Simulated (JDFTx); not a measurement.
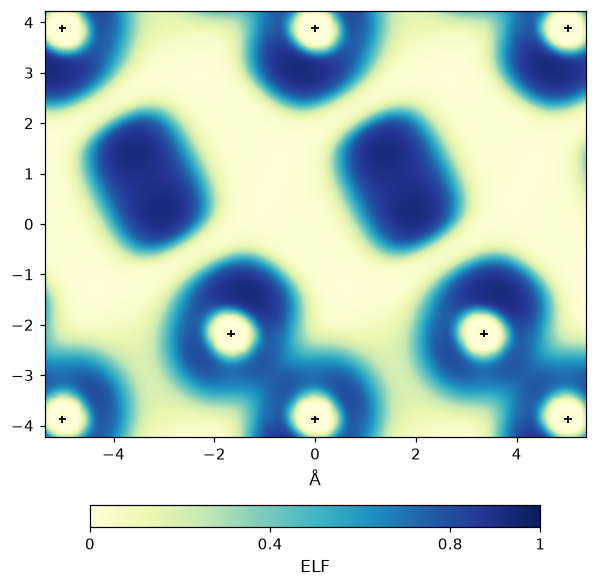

The electron localisation function on a plane through atoms (crosses mark nuclei in the plane).

Level of theory: Kohn-Sham DFT of a periodic cell, r2SCAN, SG15-PBE-1.2 (JDFTx).

Candidates:
A. Se, a = 4.48 Å, b = 4.48 Å, c = 5.02 Å, α = 90.00°, β = 90.00°, γ = 120.00°. Space group P3₁21.
B. RbAu, a = 4.07 Å, b = 4.07 Å, c = 4.07 Å, α = 90.00°, β = 90.00°, γ = 90.00°. Space group Pm-3m.

### Which candidate gave the map?

Candidate A: Se on the (110) plane of the conventional cell, which holds Se. Se–Se (2.39 Å): the ELF peaks at about 0.75 between the atoms; localised, covalent bonding.

Of two timed runs behind this, the shorter needed 1.8 min of wall time and the longer 17 min, on 2 threads of Arm Neoverse V2 or Intel Xeon 6975P-C (Granite Rapids). Shared hosts.
